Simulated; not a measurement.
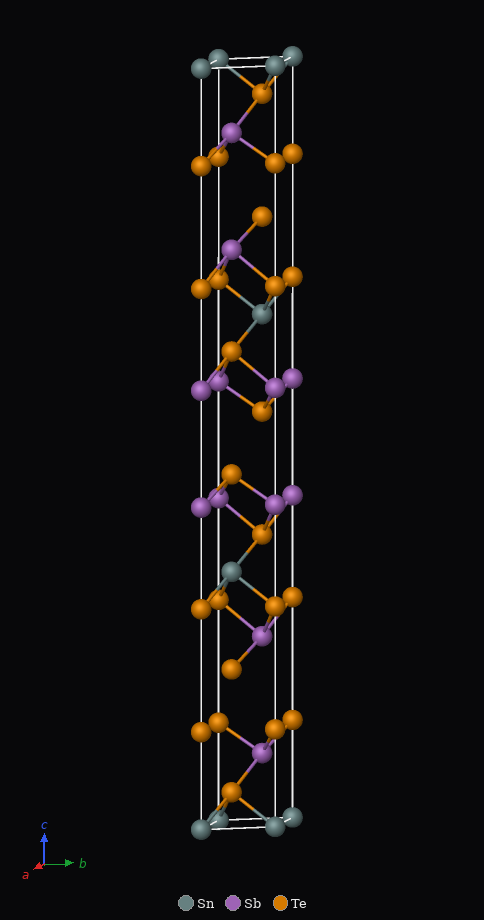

Drawn in the ball-and-stick manner and seen slightly off an axis. Atoms at the boundary of the conventional unit cell (the box) are drawn once for each face, edge or corner they touch.

SnSb₂Te₄, space group R-3m (No. 166), a = 4.355 Å, b = 4.355 Å, c = 43.170 Å, α = 90.00°, β = 90.00°, γ = 120.00°. The initial geometry was a structure as deposited in the Crystallography Open Database. Earlier steps of the study may have refined or changed the cell and positions. It went into a calculation with the program.

This one geometry was computed with an electronic-structure code (DFT, plane waves, PAW) at five levels of theory: r2SCAN, HSE06, PBE with spin-orbit coupling, PBE0 and PBE. It was relaxed beforehand with r2SCAN.

Question: Which level gives the highest pressure at this volume, and what does that say about its equilibrium volume?

Answer: Highest: PBE with spin-orbit coupling (0.9 GPa) and PBE (0.8 GPa), which points to the largest equilibrium volume. Lowest, with the smallest volume: HSE06 (-0.8 GPa) and PBE0 (-0.8 GPa). Levels within 0.5 GPa of each other can't be told apart.

Question: How does the band gap change with the level of theory?

Answer: PBE with spin-orbit coupling: a gap of 0.19 eV, indirect; PBE: a gap of 0.45 eV, direct; r2SCAN: a gap of 0.59 eV, direct; HSE06: a gap of 0.70 eV, direct; PBE0: a gap of 1.21 eV, direct.

Question: Collect the results in a table.

Answer:
| level | cutoff (eV) | k-mesh of the run's cell | gap (eV) | pressure (GPa) |
| --- | --- | --- | --- | --- |
| r2SCAN | 500 | 8×8×8 | 0.59 | 0.1 |
| HSE06 | 420 | 4×4×4 | 0.70 | -0.8 |
| PBE with spin-orbit coupling | 420 | 8×8×8 | 0.19 | 0.9 |
| PBE0 | 420 | 4×4×4 | 1.21 | -0.8 |
| PBE | 420 | 8×8×8 | 0.45 | 0.8 |

Gaps are taken on the k-mesh, the band path or extra points of each run.

Timing: 5 timed runs behind this (inputs of 7 atoms) took 25 s to 3.7 min of wall time each (median 52 s), on 2 threads of AMD EPYC 7R13 (Zen 3), plus one NVIDIA H100 GPU for 3 of the runs. For example: PBE band structure, 41 s on 2 threads; r2SCAN single point, 52 s on 2 threads; HSE06 single point, 2.9 min on one NVIDIA H100 GPU, with 2 threads; PBE0 single point, 3.7 min on one NVIDIA H100 GPU, with 2 threads. Each time covers all that its run computed. The hosts were shared, and the program was a development build.
